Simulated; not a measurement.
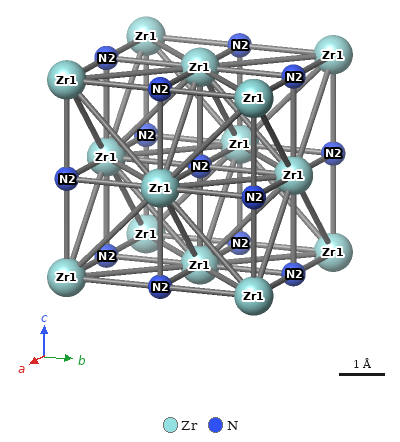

Fig. 1: The structure (ball-and-stick view of the cell 4 times as large as that of the calculation, set on its symmetry axes, seen slightly off an axis; atoms are numbered from 1 in the order of the input). Near neighbours in the crystal (not all of them lie inside the picture): Zr has 6 N at 2.28 Å and 12 Zr at 3.22 Å; N has 6 Zr at 2.28 Å.

## ZrN: a failed or faulty run and its cure

System: ZrN (Fm-3m, 2 atoms in the cell).
Method of run 1: DFT, PBEsol, plane waves, PAW.

The structure derives from an entry of the Crystallography Open Database. Text and figures count atoms from 1; the logs count them from 0 in places.

### The input, run 1
```yaml
crystal:
  lattice:
    - [3.2188796041, 0.0, 0.0]
    - [0.0, 3.2188796041, 0.0]
    - [1.6094398021, 1.6094398021, 2.2760915959]
  atoms:
    - { symbol: Zr, position: [0.0, 0.0, 0.0] }
    - { symbol: "N", position: [0.5, 0.5, 0.0] }
basis:
  ecutwfc: 420
kpoints:
  mp_grid: { grid: [11, 11, 15] }
hamiltonian:
  xc: pbesol
scf:
  occupations: { method: gaussian, width: 0.1 }
  max_iter: 100
output:
  forces: true
  eigenvalues: true
  stress: true
magnetization:
  spin_polarized: [1, 2]
```

Launched with:
```bash
dft run input.yaml --threads 1 --pin off --max-ram 2560MiB --backend cpu --events-out ev --progress --plain --runs-dir out
```

Hardware: 1 thread of Intel Xeon @ 2.90GHz (Ice Lake), 64 GiB of memory available, shared host.

### Output (run 1)
```
Error: YAML parse error: error: line 23 column 19: expected string scalar
  --> <input>:23:19
   |
21 |   stress: true
22 | magnetization:
23 |   spin_polarized: [1, 2]
   |                   ^ expected string scalar
```

Question: What went wrong, and how is the input to be mended?

Answer: The input was spoiled on purpose: a value of the wrong type (`magnetization.spin_polarized`). The program refused the input: “YAML parse error: error: line 23 column 19: expected string scalar --> <input>:23:19 | 21 | stress: true 22 | magnetization: 23 | spin_polarized: [1, 2] | ^ expected string scalar”

A run of the same system that converges differs from this input as follows (lines with − go, lines with + come):
```diff
-  max_iter: 100
-magnetization:
-  spin_polarized: [1, 2]
```

### Output, shortened to warnings, some set-up lines, iterations and results (run 2)
```
Warning: crystal.symmetry: narrowed to the stabiliser of the k-point mesh — unitary ops 48 → 4; excluded 44 operations that carry a point of the 11×11×15 mesh (shift [0, 0, 0]) off the mesh (the run samples exactly the mesh kpoints.mp_grid names, as under crystal.symmetry.detect: false, and its converged state has the mesh's symmetry, not the crystal's; ε∞, the Born charges and the force …
Basis set: ecut = 420 eV, 459 PW (Γ), exchange–correlation on 48×48×48 points (8 copies of the dense FFT grid, shifted against one another)
Symmetry: 4 space group operations
k-points: 498 of 1815
Initial density: superposition of atomic densities (neutral atoms: chi_scale 0, normalization atom), corrected by the library's trained network
[...]
SCF iter   1: F=—  HF=-4510.981333 eV  |F-HF|=—  |Δ(HF+E_count)|=         —  Δρ=1.15e-2  dr2=3.17e-2  ethr=1.77e-3  ⟨swp⟩=5.0  Hψ=31429  notcnv=0
SCF iter   2: F=—  HF=-4510.976069 eV  |F-HF|=—  |Δ(HF+E_count)|=   5.26e-3  Δρ=6.46e-3  dr2=1.11e-2  ethr=1.86e-4  ⟨swp⟩=1.0  Hψ=10458  notcnv=0  defer=1
SCF iter   3: F=—  HF=-4510.973597 eV  |F-HF|=—  |Δ(HF+E_count)|=   2.47e-3  Δρ=6.35e-4  dr2=5.09e-5  ethr=6.53e-5  ⟨swp⟩=2.0  Hψ=7784  notcnv=0  defer=1
SCF iter   4: F=—  HF=-4510.973579 eV  |F-HF|=—  |Δ(HF+E_count)|=   1.73e-5  Δρ=8.75e-5  dr2=1.72e-6  ethr=2.99e-7  ⟨swp⟩=2.1  Hψ=9986  notcnv=0  defer=1
SCF iter   5: F=-4510.973579 eV  HF=-4510.973579 eV  |F-HF|=8.39e-9  |Δ(HF+E_count)|=   3.04e-7  Δρ=1.11e-5  dr2=1.61e-8  ethr=1.01e-8  ⟨swp⟩=2.7  Hψ=9736  notcnv=0  defer=1
SCF iter   6: F=-4510.973579 eV  HF=-4510.973579 eV  |F-HF|=1.27e-11  |Δ(HF+E_count)|=   4.15e-9  Δρ=9.93e-7  dr2=9.45e-11  ethr=9.49e-11  ⟨swp⟩=3.2  Hψ=23186  notcnv=0
SCF 1 converged in 6 iterations: F = -4510.973579 eV  dr2 = 9.45e-11
SCF converged after 6 iterations
Free energy (F): -4510.973579 eV
Harris-Foulkes:  -4510.973579 eV  (|F-HF|=1.27e-11)
Internal energy: -4510.969567 eV  (E = F + TS)
E sigma→0 (E₀):  -4510.971573 eV
Entropy (-TS):   -0.004012 eV (-2.006 meV/atom)
Fermi energy:    17.899937 eV
--- Per-component energies (eV) ---
  E_band       = -20.708822
  E_kinetic    = 468.202227
  E_local      = -610.641136  (includes V_loc(G=0)·N_el)
  E_nonlocal   = 124.919683
  E_hartree    = 183.320573
  E_xc         = -222.834650
  E_vxc        = -270.164722  (∫ρ·V_xc dr)
  E_paw        = -3021.800131  (= ΣΔE_a)
  E_vpaw       = -99.666296  (= ΣTr[D̂ρ^β])
  E_aug_tail   = 0.000115  (compensation charges beyond the density's cutoff)
  E_ewald      = -1432.330067
  E_core_change = 0.193819  (= ΣΔE_core)
  E_smearing   = -0.004012  (= −TS)
  E_closure    = 0.000000  (closes the sum)
  Σ components = -4510.973579   (vs F -4510.973579, Δ=0.00e0)
--- Forces (eV/Å), atoms counted from 1 ---
  atom   1  Zr     0.00000000     0.00000000     0.00000000
  atom   2  N      0.00000000    -0.00000000     0.00000000
  max |Σ_I F_I| component: 1.18e-30 eV/Å
--- Stress (GPa, compression-positive) ---
        0.202623       0.082028       0.098609
        0.082028       0.202623       0.098609
        0.098609       0.098609      -0.302160
  P = ⅓ Tr σ = 0.0344 GPa (0.344 kbar)
```

### The two runs side by side

| quantity | run 1 | run 2 |
| --- | --- | --- |
| outcome | refused | converged |
| free energy per atom (eV) | – | −2255.4868 |
| gap on the mesh (eV) | – | 0.00 |
| pressure (GPa) | – | 0.03 |
| volume per atom (Å³) | – | 11.79 |
| largest force (eV/Å) | – | 0.000 |
| SCF iterations | – | 6 |
| irreducible k-points | – | 498 |
| plane waves at Γ | – | 459 |

Notes on run 2: Warnings of the run: the k-point mesh lowers the symmetry that the run can use. The cell holds an odd number of electrons but the run has no spin polarisation.
